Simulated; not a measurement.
# Sb (I4/mmm): convergence with wavefunction cutoff

Aim: find how far wavefunction cutoff must go before the results for Sb settle, at PBE. This setting moves, with any that are tied to it; all else stays.

Everything below comes from runs of the program. Logs are shortened: lines on timing, memory, paths and dates and some standing lists are left out, and cuts for length are marked.

**1. The crystal as given**

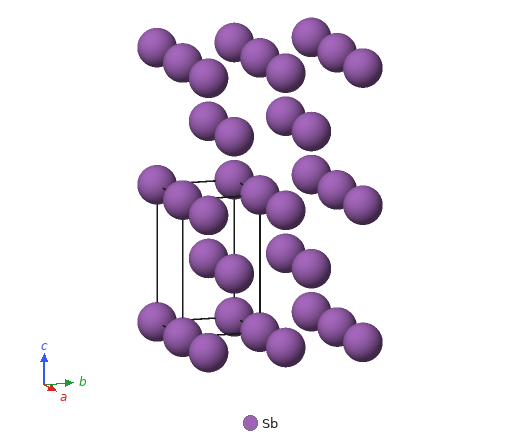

The structure, seen slightly off an axis (antimony purple).

This isn't the form of Sb at room conditions, which is rhombohedral.

**2. With wavefunction cutoff 200 eV**

Input file input.yaml:

```yaml
crystal:
  lattice:
    - [-1.5765401831, 1.5765401831, 2.7119384313]
    - [1.5765401831, -1.5765401831, 2.7119384313]
    - [1.5765401831, 1.5765401831, -2.7119384313]
  atoms:
    - { symbol: Sb, position: [0.0, 0.0, 0.0] }
hamiltonian:
  xc: pbe
  pseudopotentials: { kind: paw_fr }
magnetization:
  noncollinear: true
  spin_orbit: true
kpoints:
  mp_grid: { grid: [10, 10, 10] }
scf:
  occupations: { method: methfessel_paxton, width: 0.05 }
output:
  forces: true
  stress: true
  eigenvalues: true
basis:
  ecutwfc: "200 eV"
```

Potentials or basis: built-in PAW.

On the command line:

```console
dft run input.yaml --threads 2 --pin off --max-ram 5632MiB --backend cpu --events-out ev --progress --plain --runs-dir out
```

Output:

```text
Warning: basis.ecutwfc = 200 eV is below the records' recommended 420 eV, and the density's cutoff is lower with it unless basis.ecutrho_ratio is high enough to keep the records' density cutoff: compare with a run at a higher cutoff
Warning: RAYON_NUM_THREADS=2 ignored (pool sized by the plan → 2); use --threads N
Engine: dft, aarch64-unknown-linux-gnu
Pseudopotentials: kind: paw_fr
Pseudopotential: Sb, paw_fr, valence charge 15, recommended cutoff 420 eV (normal), Sb.paw#standard-fr
Functional definition: PBE
  parameter kappa = 0.804
  parameter beta = 0.06672455060314922
  exchange = pbe_x(kappa = kappa, mu = beta*pi^2/3)
  correlation = pbe_c(beta = beta)
non-collinear run that drives no moment, with spin-orbit: no starting moment large enough to seed its density (crystal.atoms[].spin), no starting occupations that ask for one, no magnetisation constraint and no magnetic field, so the semilocal B_xc is pinned to zero
Crystal: 1 atoms, lattice volume = 26.962 Å³
Basis set: ecut = 200 eV, 155 PW (Γ), exchange–correlation on 36×36×36 points (8 copies of the dense FFT grid, shifted against one another)
Bands: 24, of which v1, the nominal top of the filled ones, is band 15 counted from 1 (14 counted from 0)
Symmetry: 16 space group operations + 16 with time reversal
Magnetic group: BNS 139.532 (UNI 1192), of the structure as read, at distance tolerance 3.0e-5 Å
k-points: 102 of 1000
Projection manifold: j_resolved (fully-relativistic pseudo-atomic orbitals)
Non-local potential: Sb, projectors of the file, l = 0: 2, l = 1: 4, l = 2: 4, l = 3: 4
PAW form: soft (Blöchl's): semilocal exchange-correlation on the pseudo side does not see the compensation charge
PAW one-centre angular grid: Sb, 590 points (default); XC on 96 Gauss nodes
[... 10 lines left out ...]
SCF 1 converged in 6 iterations: F = -6476.438959 eV  dr2 = 1.14e-9
SCF converged after 6 iterations
Stability not checked: this state was not tested for a lower state beside it, because cold or Methfessel-Paxton smearing, or corrected tetrahedra, fill the levels in a way that the test cannot read (fill_not_monotonic; see scf.lower_state_search)
Magnetization: |M| = 0.0000 μB,  M = (+0.0000, +0.0000, +0.0000) μB
Absolute magnetization: 0.0000 μB (∫|m|)
  site 0: m = (+0.0000, +0.0000, +0.0000) μB, |m| = 0.0000 μB  (R = 1.30 Å)
Free energy (F): -6476.438959 eV
Harris-Foulkes:  -6476.438959 eV  (|F-HF|=5.60e-10)
Internal energy: -6476.439069 eV  (E = F + TS)
E sigma→0 (E₀):  -6476.438987 eV
Entropy (-TS):   0.000110 eV (0.110 meV/atom)
Fermi energy:    11.724337 eV
--- Per-component energies (eV) ---
  E_band       = -157.840745
  E_kinetic    = 238.106328
  E_local      = -1418.253700  (includes V_loc(G=0)·N_el)
  E_nonlocal   = 333.951484
  E_hartree    = 636.760664
  E_xc         = -144.122127
  E_vxc        = -103.054663  (∫ρ·V_xc dr)
  E_paw        = -4564.796860  (= ΣΔE_a)
  E_vpaw       = -482.110831  (= ΣTr[D̂ρ^β])
  E_aug_tail   = -0.000044  (compensation charges beyond the density's cutoff)
  E_ewald      = -1558.084815
  E_smearing   = 0.000110  (= −TS)
  E_closure    = -0.000000  (closes the sum)
  Σ components = -6476.438959   (vs F -6476.438959, Δ=0.00e0)
--- Forces (eV/Å), atoms counted from 1 ---
  atom   1  Sb     0.00000000     0.00000000    -0.00000000
  max |Σ_I F_I| component: 6.31e-30 eV/Å
--- Stress (GPa, compression-positive) ---
       14.307129       0.000000       0.000000
        0.000000      14.307129      -0.000000
        0.000000      -0.000000      12.104501
  P = ⅓ Tr σ = 13.5729 GPa (135.729 kbar)
--- Band table (eV; the first three rows and the last of 102) ---
  k-point 0: bands = ["-19.4663", "-19.4663", "-18.8649", "-18.8649", "-17.7503", "-17.7503", "-17.6288", "-17.6288", "-17.1772", "-17.1772", "-1.3730", "-1.3730", "16.1331", "16.1331", "17.4310", "17.4310", "17.7843", "17.7843", "21.7826", "21.7826", "22.2943", "22.2943", "22.9338", "22.9338"]
  k-point 1: bands = ["-19.8104", "-19.8104", "-19.4463", "-19.4463", "-18.5535", "-18.5535", "-18.2928", "-18.2928", "-17.8359", "-17.8359", "-1.0847", "-1.0847", "15.2132", "15.2132", "16.2660", "16.2660", "16.3819", "16.3819", "20.4401", "20.4401", "22.1078", "22.1078", "23.1485", "23.1485"]
  k-point 2: bands = ["-19.6503", "-19.6503", "-19.5040", "-19.5040", "-18.4233", "-18.4233", "-18.2842", "-18.2842", "-18.0936", "-18.0936", "-0.1891", "-0.1891", "13.4597", "13.4597", "14.1909", "14.1909", "14.8867", "14.8867", "18.6147", "18.6147", "21.1734", "21.1734", "22.4942", "22.4942"]
  k-point 101: bands = ["-20.2299", "-20.2299", "-20.0839", "-20.0839", "-18.9697", "-18.9697", "-18.8671", "-18.8671", "-18.7181", "-18.7181", "2.1644", "2.1644", "6.0306", "6.0306", "13.5329", "13.5329", "14.1299", "14.1299", "17.7698", "17.7698", "17.7996", "17.7996", "32.3415", "32.3415"]
```

Run time: 2.4 s. Hardware: 2 threads of Arm Neoverse V1, shared host; peak memory 0.42 GiB.

What came out:

```yaml
Free_energy: -6476.4390 eV
Pressure: 13.6 GPa
Band_gap_on_the_k_mesh: none (metal or under the smearing width)
```

**3. With wavefunction cutoff 250 eV**

input.yaml: that of step 2 with these lines changed.

```diff
@@ -22,2 +22,2 @@
 basis:
-  ecutwfc: "200 eV"
+  ecutwfc: "250 eV"
```

Potentials or basis: built-in PAW.

On the command line:

```console
dft run input.yaml --threads 2 --pin off --max-ram 5632MiB --backend cpu --events-out ev --progress --plain --runs-dir out
```

Run time: 2.8 s. Hardware: 2 threads of Arm Neoverse V1, shared host; peak memory 0.43 GiB.

Results:

* Free energy: -6485.4922 eV
* Pressure: 1.9 GPa
* Band gap on the k mesh: none (metal or under the smearing width)

**4. With wavefunction cutoff 300 eV**

input.yaml: that of step 3 with these lines changed.

```diff
@@ -22,2 +22,2 @@
 basis:
-  ecutwfc: "250 eV"
+  ecutwfc: "300 eV"
```

On the command line:

```console
dft run input.yaml --threads 2 --pin off --max-ram 5632MiB --backend cpu --events-out ev --progress --plain --runs-dir out
```

Wall time 4 s (2 threads of Arm Neoverse V1, shared host); peak memory 0.44 GiB.

Results:

```
Free energy            : -6486.5181 eV
Pressure               : 2.2 GPa
Band gap on the k mesh : none (metal or under the smearing width)
```

**5. With wavefunction cutoff 350 eV**

input.yaml: that of step 4 with these lines changed.

```diff
@@ -22,2 +22,2 @@
 basis:
-  ecutwfc: "300 eV"
+  ecutwfc: "350 eV"
```

On the command line:

```console
dft run input.yaml --threads 2 --pin off --max-ram 5632MiB --backend cpu --events-out ev --progress --plain --runs-dir out
```

Wall time 4.7 s (2 threads of Arm Neoverse V1, shared host); peak memory 0.44 GiB.

Results:

| Property | Result |
| --- | --- |
| Free energy | -6486.6058 eV |
| Pressure | 2.2 GPa |
| Band gap on the k mesh | none (metal or under the smearing width) |

**6. With wavefunction cutoff 400 eV**

input.yaml: that of step 5 with these lines changed.

```diff
@@ -22,2 +22,2 @@
 basis:
-  ecutwfc: "350 eV"
+  ecutwfc: "400 eV"
```

Potentials or basis: built-in PAW.

On the command line:

```console
dft run input.yaml --threads 2 --pin off --max-ram 5632MiB --backend cpu --events-out ev --progress --plain --runs-dir out
```

Wall time 4.2 s (2 threads of Arm Neoverse V1, shared host); peak memory 0.46 GiB.

The run converged. Its results:

* Free energy: -6486.6094 eV
* Pressure: 2.2 GPa
* Band gap on the k mesh: none (metal or under the smearing width)

**7. With wavefunction cutoff 450 eV**

input.yaml: that of step 6 with these lines changed.

```diff
@@ -22,2 +22,2 @@
 basis:
-  ecutwfc: "400 eV"
+  ecutwfc: "450 eV"
```

On the command line:

```console
dft run input.yaml --threads 2 --pin off --max-ram 5632MiB --backend cpu --events-out ev --progress --plain --runs-dir out
```

Run time: 5.7 s. Hardware: 2 threads of Arm Neoverse V1, shared host; peak memory 0.48 GiB.

It converged, with:

- Free energy: -6486.6105 eV
- Pressure: 2.2 GPa
- Band gap on the k mesh: none (metal or under the smearing width)

**8. With wavefunction cutoff 500 eV**

input.yaml: that of step 7 with these lines changed.

```diff
@@ -22,2 +22,2 @@
 basis:
-  ecutwfc: "450 eV"
+  ecutwfc: "500 eV"
```

On the command line:

```console
dft run input.yaml --threads 2 --pin off --max-ram 5632MiB --backend cpu --events-out ev --progress --plain --runs-dir out
```

Run time: 6.2 s. Hardware: 2 threads of Arm Neoverse V1, shared host; peak memory 0.5 GiB.

Results (log left out):

| Item | Value |
| --- | --- |
| Free energy | -6486.6111 eV |
| Pressure | 2.2 GPa |
| Band gap on the k mesh | none (metal or under the smearing width) |

**9. With wavefunction cutoff 600 eV**

input.yaml: that of step 8 with these lines changed.

```diff
@@ -22,2 +22,2 @@
 basis:
-  ecutwfc: "500 eV"
+  ecutwfc: "600 eV"
```

Potentials or basis: built-in PAW.

On the command line:

```console
dft run input.yaml --threads 2 --pin off --max-ram 5632MiB --backend cpu --events-out ev --progress --plain --runs-dir out
```

Wall time 8.2 s (2 threads of Arm Neoverse V1, shared host); peak memory 0.54 GiB.

Results (log left out):

```yaml
Free_energy: -6486.6112 eV
Pressure: 2.2 GPa
Band_gap_on_the_k_mesh: none (metal or under the smearing width)
```

**10. With wavefunction cutoff 800 eV**

input.yaml: that of step 9 with these lines changed.

```diff
@@ -22,2 +22,2 @@
 basis:
-  ecutwfc: "600 eV"
+  ecutwfc: "800 eV"
```

On the command line:

```console
dft run input.yaml --threads 2 --pin off --max-ram 5632MiB --backend cpu --events-out ev --progress --plain --runs-dir out
```

Wall time 12 s (2 threads of Arm Neoverse V1, shared host); peak memory 0.65 GiB.

Results (log left out):

```yaml
Free_energy: -6486.6113 eV
Pressure: 2.2 GPa
Band_gap_on_the_k_mesh: none (metal or under the smearing width)
```

**11. Summary**

```csv
wavefunction cutoff,"energy less the tightest run, at zero smearing (meV/atom)",pressure (GPa),SCF cycles,CPU time (s),peak memory (GiB)
200 eV,10172.39,13.57,6,4.5,0.42
250 eV,1119.13,1.89,6,5.3,0.43
300 eV,93.22,2.20,8,7.6,0.44
350 eV,5.52,2.18,7,9,0.44
400 eV,1.90,2.16,6,8.2,0.46
450 eV,0.84,2.16,7,11,0.48
500 eV,0.21,2.16,7,12,0.5
600 eV,0.08,2.16,7,16,0.54
800 eV,0.00,2.16,7,23,0.65
```

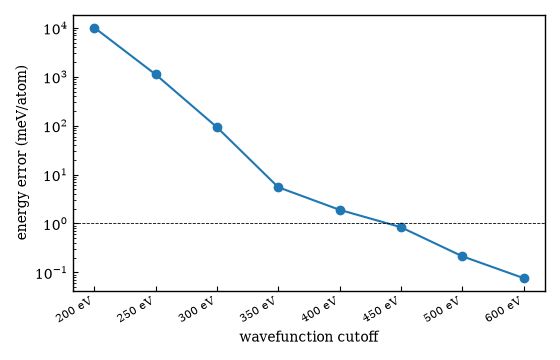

Size of the energy error against the tightest run, which is left out; errors under 0.01 meV/atom are drawn at 0.01, and the dashed line marks 1 meV/atom.

Against the tightest run, the energy stays within 1 meV/atom from 450 eV on; the pressure stays within 0.1 GPa from 300 eV on. The tightest run that finished is the yardstick and may itself not be fully converged.
